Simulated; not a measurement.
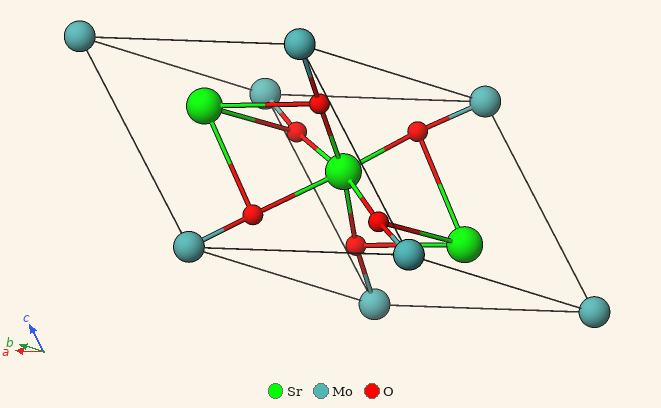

The crystal in a ball-and-stick representation, seen from a general direction. The edges of the simulation cell are marked.

The run was set up as follows:
```yaml
crystal:
  lattice:
    - [-0.0246120002, 4.3328288171, 4.3133711625]
    - [4.332528147, -0.0352643145, 4.3240234767]
    - [4.3141872672, 4.3251402516, -0.0169234347]
  atoms:
    - { symbol: Sr, position: [0.2610574658, 0.2454426804, 0.2455497745] }
    - { symbol: Sr, position: [0.7530777913, 0.7720381031, 0.7423008655] }
    - { symbol: Sr, position: [0.4757827647, 0.4831140543, 0.5196564235] }
    - { symbol: Mo, position: [-0.00881431, 0.0106954411, -0.0006565334] }
    - { symbol: O, position: [0.7711038564, 0.2392120991, 0.2246496297] }
    - { symbol: O, position: [0.2310403537, 0.7497036616, 0.7782582079] }
    - { symbol: O, position: [0.2266716129, 0.7699968294, 0.2123582537] }
    - { symbol: O, position: [0.7820507359, 0.2266541519, 0.7661682153] }
    - { symbol: O, position: [0.2254702964, 0.2203018421, 0.7905356152] }
    - { symbol: O, position: [0.782561761, 0.7828434651, 0.2211772199] }
basis:
  ecutwfc: 420
kpoints:
  mp_grid: { grid: [6, 6, 6] }
hamiltonian:
  xc: pbe
scf:
  occupations: { method: gaussian, width: 0.02 }
output:
  forces: true
  stress: true
  eigenvalues: true
```
Run as:
```sh
dft run input.yaml --threads 2 --pin off --max-ram 3584MiB --backend cpu --events-out ev --progress --plain --runs-dir out
```

All computed values are from the program, DFT PBE, scalar-relativistic, plane waves, PAW. Settings: a 420 eV plane-wave basis, a 6×6×6 k-point grid, Gaussian smearing of 0.02 eV, no spin polarisation.

Is the electronic structure metallic or gapped?

Answer. A semiconductor at this level, with a gap of 1.80 eV on the k-mesh (the true edges may lie between mesh points, so the gap can be somewhat smaller).

Which way would the volume go on relaxing?

Answer. The computed pressure is -4.4 GPa (stretched: it would shrink). The stress isn't hydrostatic: its largest component is 5.7 GPa in size.

The cell started as a structure listed in the Materials Project. The cell was then strained or its atoms displaced on purpose. It went into a calculation with the program.

At this level of theory the cell isn't at rest (stretched, at -4 GPa and forces up to 2.2 eV/Å), so its distances can differ from those at equilibrium, the more so the softer the solid.

Cost: the PBE single point behind this (10 atoms in its input) took 86 s (wall time) on 2 threads of Arm Neoverse N1, with a peak memory of 0.85 GiB. The host was shared, and the program was a development build.
